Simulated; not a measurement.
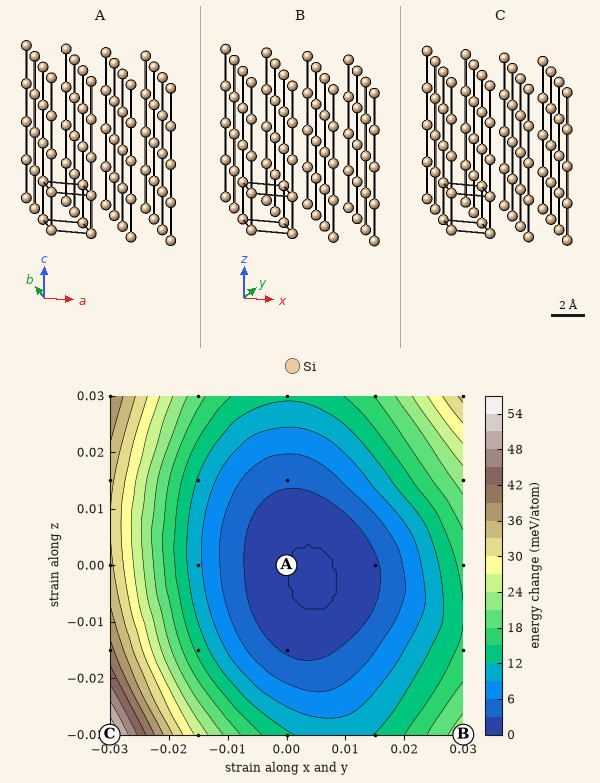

Energy scan for solid Si (P6/mmm), in which the cell is strained equally along x and y and separately along z, with the atoms kept at their fractional coordinates. x, y and z are the Cartesian axes of the input. The map is interpolated between the computed points (dots). The lettered frames are marked on it. A ball-and-stick model of the cell of the calculation, repeated 3 × 3 × 4 with one cell outlined, seen slightly off an axis.

All numbers below come from DFT PBEsol, scalar-relativistic, plane waves, PAW. Set-up: plane-wave cutoff 420 eV; k-point mesh 21 × 21 × 20; occupations gaussian; smearing width 0.15 eV; no spin polarisation. Energies (free energies at the smearing named) are counted from the cell as listed in its source, which wasn't relaxed.

Q: Where is the lowest point of the map, and what else does it tell?

A: In pairs of (strain along x and y; strain along z): the lowest computed point lies at (0.000, 0.000) (0.0 meV/atom), the highest at (−0.030, −0.030) (54.2 meV/atom). The valley is tilted: raising the in-plane strain is made harder by raising the strain along z. Over the ranges scanned the energy rises more along the first axis, the in-plane strain. The pressure runs from −7.9 GPa at (0.030, 0.030) to 14.0 GPa at (−0.030, −0.030). The frames lie at A (0.000, 0.000): 0.0 meV/atom, B (0.030, −0.030): 23.0 meV/atom, C (−0.030, −0.030): 54.2 meV/atom.

Time and hardware: 23 of the runs behind this (PBEsol single point) needed 3.2 to 3.8 s of wall time each (median 3.4 s), on one thread (processor not recorded). The program was a development build.
